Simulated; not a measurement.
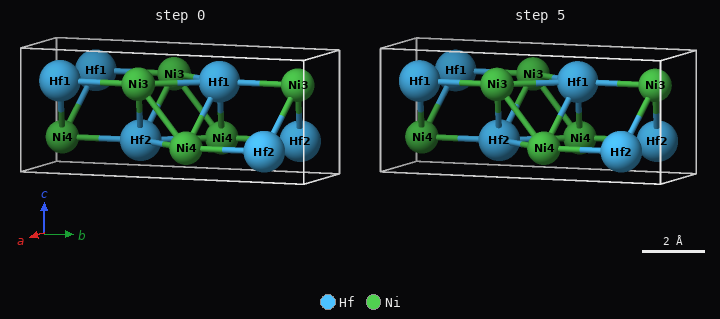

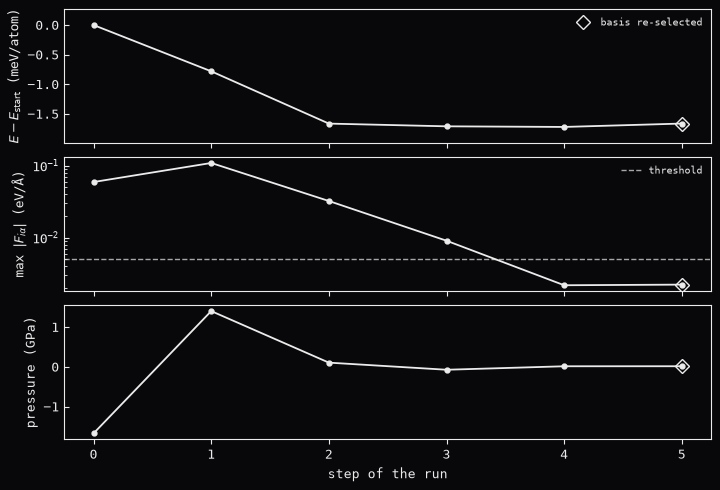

First and last geometry of a relaxation of solid HfNi (set up in Cmcm), with the history of the run. A ball-and-stick model of the conventional cell (2 times the calculation's cell), seen slightly off an axis. Lengths and directions refer to the drawn axes.

Theory: DFT PBEsol, scalar-relativistic, plane waves, PAW. Set-up: plane-wave cutoff 420 eV; k-point mesh 14 × 14 × 10; occupations gaussian; smearing width 0.1 eV; no spin polarisation; cell and atoms relaxed; force threshold 0.005 eV/Å; at most 80 steps.

**What do the curves and the structures tell?**

It converged. After 4 accepted moves (5 points after the start) the energy has fallen by 1.7 meV per atom. The largest force component goes from 0.059 to 0.0022 eV/Å. The pressure goes from −1.67 to 0.02 GPa. At 1 point the geometry stayed and the basis and grid were re-selected for the new cell (energy shift of 0.1 meV per atom at most each time). The largest moves relative to the cell, 0.008 Å, are those of Hf1 and Hf2. Hf1 goes along +b. By element the largest moves are Hf 0.008 Å, Ni 0.006 Å. Cell: a 3.202 → 3.213 Å (+0.3 %), b 9.834 → 9.728 Å (−1.1 %), c 4.035 → 4.023 Å (−0.3 %). Volume −1.0 %. Near-neighbour distances that change, for instance: Hf1–Ni3 2.722 → 2.690 Å, Hf1–Hf2 3.376 → 3.350 Å, Ni3–Ni4 2.611 → 2.588 Å, Hf1–Hf2 (another image) 3.397 → 3.384 Å. The space group stays Cmcm (No. 63).

Cost: the PBEsol cell relaxation behind this (4 atoms in its input) took 3.7 min on 2 threads of Arm Neoverse V1, with a peak memory of 1 GiB. Launch command: `dft run input.yaml --threads 2 --pin off --max-ram 5120MiB --backend cpu --events-out ev --progress --plain --runs-dir out`. The host was shared, so the time is rough. The program was a development build.
